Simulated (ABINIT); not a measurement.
Input of the run:

```
ndtset 2

pp_dirpath "./"
pseudos "Te.GGA_PBE-JTH.xml, As.GGA_PBE-JTH.xml"

acell 3*1.0
rprim
    13.5656824445    -3.7982550242     0.0000000000
    13.5656824445     3.7982550242     0.0000000000
    -1.6651685353     0.0000000000    18.6321381984
ntypat 2
znucl 52 33
natom 10
typat 1 1 1 1 1 1 2 2 2 2
xred
     0.6256000000     0.6256000000     0.9645000000
     0.3744000000     0.3744000000     0.0355000000
     0.2223000000     0.2223000000     0.6610000000
     0.7777000000     0.7777000000     0.3390000000
     0.9711000000     0.9711000000     0.7132000000
     0.0289000000     0.0289000000     0.2868000000
     0.3867000000     0.3867000000     0.5594000000
     0.6133000000     0.6133000000     0.4406000000
     0.7974000000     0.7974000000     0.8592000000
     0.2026000000     0.2026000000     0.1408000000
chkprim 0
chksymtnons 0
tolsym 1.0e-6

ecut 408.170794 eV
pawecutdg 30.0
pawxcdev 0

ixc 11

occopt 3
tsmear 0.00183747

nstep 100

iomode 3
prtwf 0
prteig 0
prtebands 0
enunit 1
prtden1 1

kptopt1 1
ngkpt1 5 5 2
nshiftk1 1
shiftk1 0.0 0.0 0.0
nband1 58
tolvrs1 1.0e-9

iscf2 -2
getden2 1
nband2 64
nbdbuf2 4
tolwfr2 1.0e-11
kptopt2 -3
ndivsm2 5
prteig2 1
kptbounds2
     0.0000000000     0.0000000000     0.0000000000
     0.5000000000     0.5000000000    -1.0000000000
     0.5000000000     0.5000000000    -0.5000000000
     0.7327953914     0.2672046086    -0.5000000000
```

System: As₂Te₃, space group C2/m, 10 atoms in the primitive cell.

Computed with ABINIT: PBE, JTH PAW PBE v2.0, no spin polarisation, no spin-orbit coupling, 5×5×2 k mesh, 408 eV cutoff.

What will the band structure look like? The path is Γ–Y–L–I.

The material is gapped. The gap along this path is 0.43 eV and indirect, from the valence-band top between Γ and Y to the conduction-band bottom at L; the smallest direct gap is 0.52 eV, between Γ and Y. At Y the lowest conduction band lies only 0.03 eV higher. The top valence band spans 0.6 eV and the lowest conduction band 1.1 eV. The direct gaps are 1.52 eV at Γ, 1.66 eV at I and 0.55 eV at L.

Spin-orbit coupling is left out, which matters for Te and As. LDA, GGA and most meta-GGA functionals understate gaps. In reduced coordinates of the cell that was run, Y is (0.5, 0.5, −1), L is (0.5, 0.5, −0.5) and I is (0.733, 0.267, −0.5).

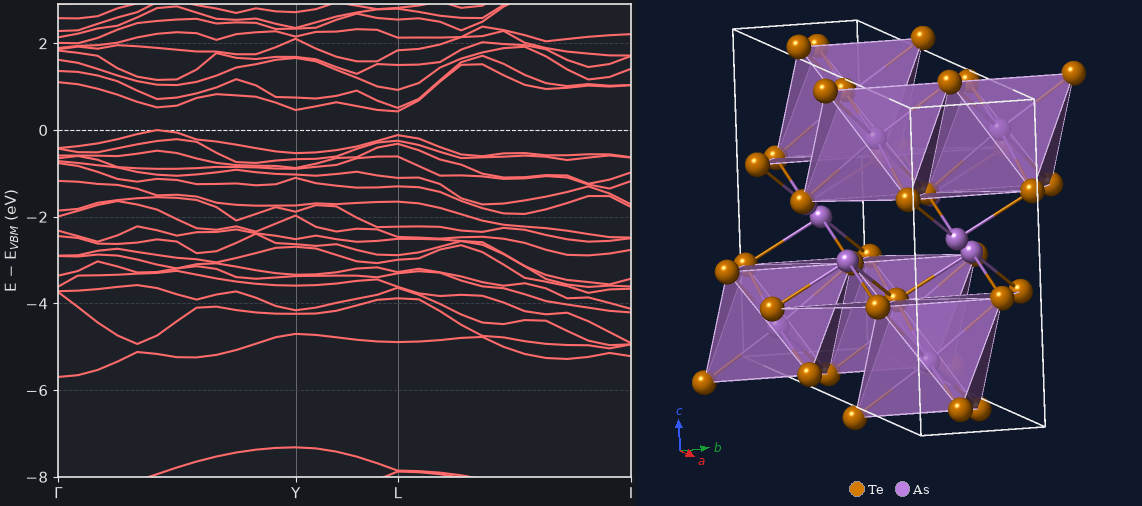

Band structure, beside the structure. Energies are counted from the top of the valence band.

Time and hardware: the PBE band structure behind this (10 atoms in its input) needed 11 min of wall time on one thread of Intel Xeon 6975P-C (Granite Rapids). Launch command: `abinit run.abi > log 2>&1`. The host was shared, so the time is rough.
